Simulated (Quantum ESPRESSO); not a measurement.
# CaF2: 7 runs along one coordinate

System: CaF2 (3 atoms in the cell).
Method: Kohn-Sham DFT of a periodic cell, PBE, SSSP 1.3 efficiency PBE, no spin polarisation (Quantum ESPRESSO 7.5).

The 7 runs differ only in the geometry, by an even scaling of the cell at fixed fractional positions. The structure derives from an entry of the Crystallography Open Database.

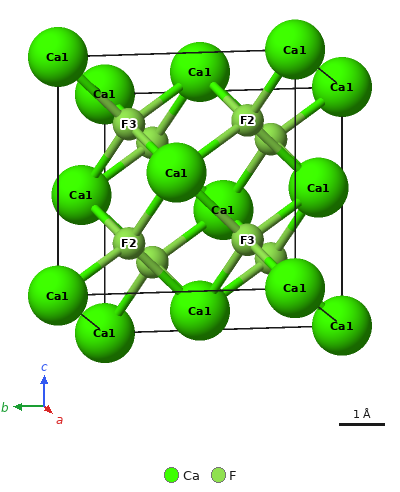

Figure 1. The structure of run 4 (ball-and-stick view of the cell 4 times as large as that of the calculation, set on its symmetry axes, seen at an oblique angle; atoms are numbered from 1 in the order of the input).

### Input of run 4
```
&CONTROL
  calculation = 'scf'
  prefix = 'pwscf'
  outdir = './tmp'
  pseudo_dir = './pseudo'
  tprnfor = .true.
  tstress = .true.
  disk_io = 'nowf'
/
&SYSTEM
  ibrav = 0
  nat = 3
  ntyp = 2
  ecutwfc = 55
  ecutrho = 440
  nbnd = 19
  occupations = 'smearing'
  smearing = 'fd'
  degauss = 0.00367493
/
&ELECTRONS
  conv_thr = 6d-10
  electron_maxstep = 120
  mixing_beta = 0.5
/
ATOMIC_SPECIES
Ca    40.0780 Ca_pbe_v1.uspp.F.UPF
F     18.9984 f_pbe_v1.4.uspp.F.UPF
CELL_PARAMETERS angstrom
   0.0000000000    2.7310000000    2.7310000000
   2.7310000000    0.0000000000    2.7310000000
   2.7310000000    2.7310000000    0.0000000000
ATOMIC_POSITIONS crystal
Ca     0.0000000000    0.0000000000    0.0000000000
F      0.7500000000    0.7500000000    0.7500000000
F      0.2500000000    0.2500000000    0.2500000000
K_POINTS automatic
8 8 8 0 0 0
```

Command:
```bash
OMP_NUM_THREADS=1 pw.x -in pw.in > pw.out
```

Run 5 differs from it as follows:
```diff
-   0.0000000000    2.7310000000    2.7310000000
-   2.7310000000    0.0000000000    2.7310000000
-   2.7310000000    2.7310000000    0.0000000000
+   0.0000000000    2.7490866198    2.7490866198
+   2.7490866198    0.0000000000    2.7490866198
+   2.7490866198    2.7490866198    0.0000000000
```

### Results, with one run withheld

| run | volume per atom (Å³) | free energy per atom, from the lowest run given (meV) | pressure (GPa) | gap on the mesh (eV) |
| --- | --- | --- | --- | --- |
| 1 | 12.764 | 27.55 | 8.30 | 7.67 |
| 2 | 13.036 | 15.42 | 6.01 | 7.54 |
| 3 | 13.308 | 6.95 | 3.97 | 7.41 |
| 4 | 13.579 | 1.78 | 2.13 | 7.29 |
| 5 | 13.851 | ? | ? | ? |
| 6 | 14.122 | 0.00 | −1.01 | 7.06 |
| 7 | 14.394 | 2.83 | −2.34 | 6.95 |

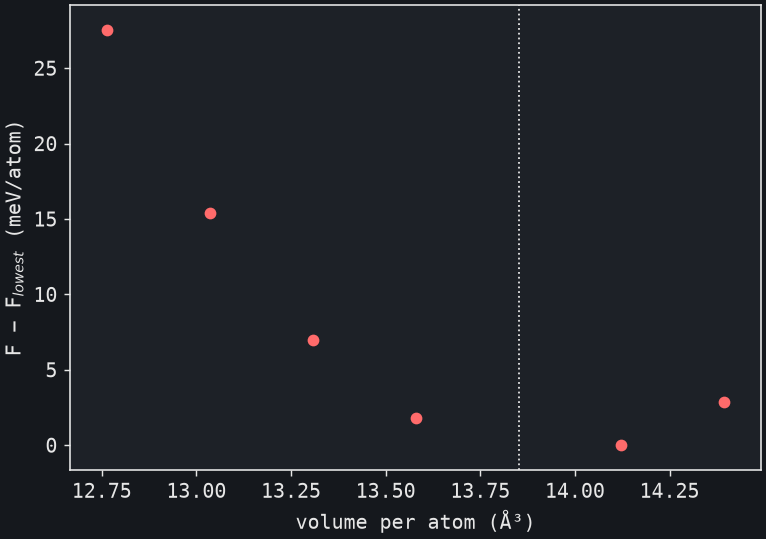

Figure 2. Free energy per atom of the runs given; the dotted line marks run 5.

What should run 5 give?

A cubic polynomial in V^(−2/3) (the Birch–Murnaghan form), fitted to the 6 runs given, misses them by under 0.01 meV per atom. With x = V^(−2/3) − 0.17626 Å⁻², it reads F = 2.7506 + 1850.2 x + 2.5831e+05 x² + 2.7873e+05 x³ (meV per atom). At run 5 it gives −0.44 meV per atom, and the run itself gives −0.44. The slope of the fit gives a pressure −dF/dV of 0.50 GPa there, and the run prints 0.48 GPa. The fit has its minimum at 13.939 Å³ per atom, where V d²F/dV² gives 77.8 GPa: the bulk modulus at this level, since symmetry fixes the shape and the positions. The gap on the mesh goes, without turning, from 7.67 eV in run 1 to 6.95 eV in run 7; run 5 has 7.17 eV. These are gaps of this functional on this mesh, which can miss the band edges; they aren't the measured gap.

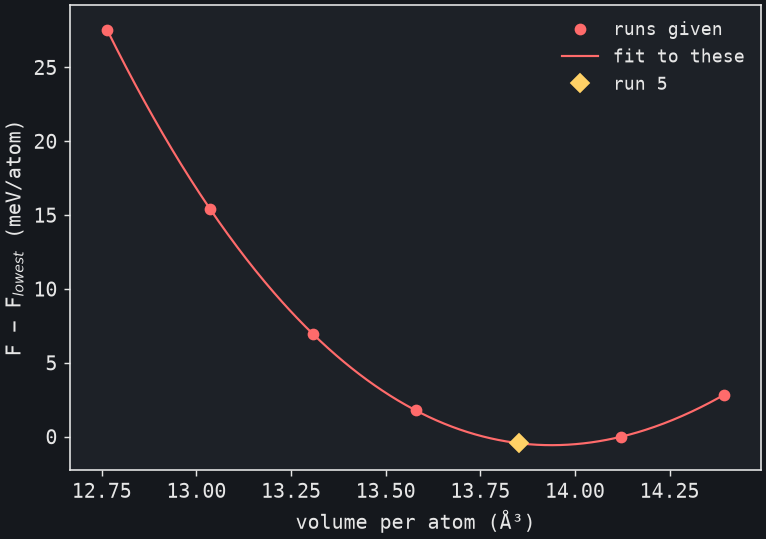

Figure 3. The fit and the withheld run.

### Some lines of the output (run 5)
```
[...]
     unit-cell volume          =     280.4089 (a.u.)^3
     number of k points=    29  Fermi-Dirac smearing, width (Ry)=  0.0037
     total energy              =    -172.60570879 Ry
     total energy              =    -172.69499599 Ry
     total energy              =    -172.70961898 Ry
     total energy              =    -172.70990662 Ry
     total energy              =    -172.70991527 Ry
     total energy              =    -172.70991626 Ry
     total energy              =    -172.70991632 Ry
     the Fermi energy is     6.9791 ev
!    total energy              =    -172.70991632 Ry
     The total energy is F=E-TS. E is the sum of the following terms:
     Computing stress (Cartesian axis) and pressure
          total   stress  (Ry/bohr**3)                   (kbar)     P=        4.75
```

Run times: 7 timed runs behind this (PBE single point; inputs of 3 atoms) needed 15 to 18 s of wall time each (median 16 s), on one thread of Arm Neoverse V2. The hosts were shared, so the times are rough.
